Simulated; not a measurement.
Consider AlSb.

```cif
data_structure
_symmetry_space_group_name_H-M 'P 1'
_symmetry_Int_Tables_number 1
_cell_length_a 6.1260
_cell_length_b 6.1260
_cell_length_c 6.1260
_cell_angle_alpha 90.000
_cell_angle_beta 90.000
_cell_angle_gamma 90.000
_cell_volume 229.90
loop_
_atom_site_label
_atom_site_type_symbol
_atom_site_fract_x
_atom_site_fract_y
_atom_site_fract_z
_atom_site_occupancy
Sb1 Sb 0.50000 0.50000 0.00000 1
Sb2 Sb 0.00000 0.50000 0.50000 1
Sb3 Sb 0.00000 0.00000 0.00000 1
Sb4 Sb 0.50000 0.00000 0.50000 1
Al1 Al 0.25000 0.75000 0.25000 1
Al2 Al 0.75000 0.75000 0.75000 1
Al3 Al 0.75000 0.25000 0.25000 1
Al4 Al 0.25000 0.25000 0.75000 1
```

Space group F-43m; computed pressure about −5 GPa in this cell.

These are results of an electronic-structure code, the program Kohn-Sham DFT of a periodic cell, RPBE with D3(BJ), all-electron PAW datasets made for the crystal, not measurements.

Q: What will maps of the electron localisation function show?

A: Al–Sb (2.65 Å): the ELF peaks at about 0.95 between the atoms; localised, covalent bonding.

Q: Does the calculation give a band gap?

A: It is gapped, with a Kohn–Sham gap of 1.3 eV on the k-point mesh, an upper bound to the gap of this method.

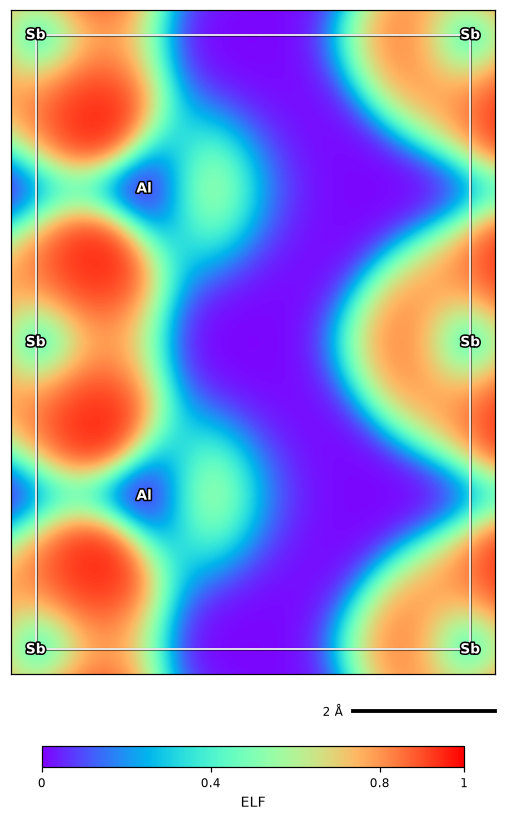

Computed electron localisation function on the (101) plane of the conventional cell. 

Cost: the run behind this (2 atoms in its input) needed 1.9 s of wall time on one thread of AMD EPYC 9R45 (Zen 5), with a peak memory of 0.47 GiB. Launch command: `dft run input.yaml --threads 1 --pin off --max-ram 3072MiB --backend cpu --events-out ev --progress --plain --runs-dir out`. The host was shared, so the time is rough. The program was a development build.
